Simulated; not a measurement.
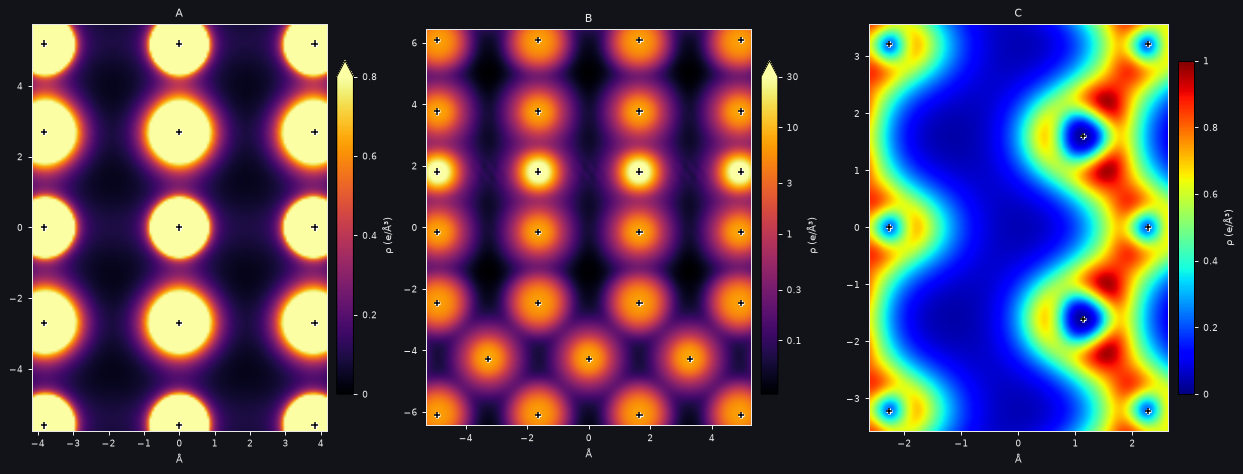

The valence electron density of 3 systems, each on a plane through atoms (crosses mark nuclei in the plane).

Level of theory: DFT PBE, scalar-relativistic, plane waves, PAW.

System 1: MnSe, the (101) plane of the conventional cell. Space group Cm; started from the MnSe prototype; changed on purpose from its base cell (atom 3 (Mn) moved 0.2 A along x); not relaxed (largest force 0.7 eV/Å); spin-polarised.

System 2: BP, the (110) plane of the conventional cell. Space group F-43m; started from the BP prototype.

System 3: Ca2CuO3, the (010) plane of the conventional cell. Space group Immm; started from the Ca2CuO3 prototype; the program warned that a starting moment wasn't kept; spin-polarised, but the moments vanished.

```
CELL_PARAMETERS angstrom
3.28983 0.00000 0.00000
0.00000 3.83037 0.00000
0.00000 0.00000 12.17145
ATOMIC_POSITIONS crystal
Ca 0.00000 0.50000 0.35090
Ca 0.50000 0.00000 0.85090
Ca 0.50000 0.00000 0.14910
Ca 0.00000 0.50000 0.64910
Cu 0.00000 0.50000 0.00000
Cu 0.50000 0.00000 0.50000
O 0.00000 0.50000 0.16061
O 0.50000 0.00000 0.66061
O 0.50000 0.00000 0.33939
O 0.00000 0.50000 0.83939
O 0.00000 0.00000 0.00000
O 0.50000 0.50000 0.50000
```

Q: Match each panel to its system.

A: Panel A is system 1, MnSe: the plane holds Mn and Se. Mn–Se (2.50 Å): the density is about 0.43 e/Å³ at the midpoint. Panel B is system 3, Ca2CuO3: the plane holds Ca, Cu and O. Ca–O (2.32 Å): ρ at the midpoint is about 0.29 e/Å³. Panel C is system 2, BP: the plane holds B and P. B–P (1.97 Å): the density is about 0.89 e/Å³ at the midpoint.

Cost: 3 timed runs behind this (inputs of 2 to 6 atoms) needed 6.3 s to 1.8 min of wall time each, on 4 threads of Arm Neoverse V2. Launch command: `dft run input.yaml --threads 4 --pin off --max-ram 7168MiB --backend cpu --events-out ev --progress --plain --runs-dir out`. The hosts were shared with other jobs. The program was a development build.
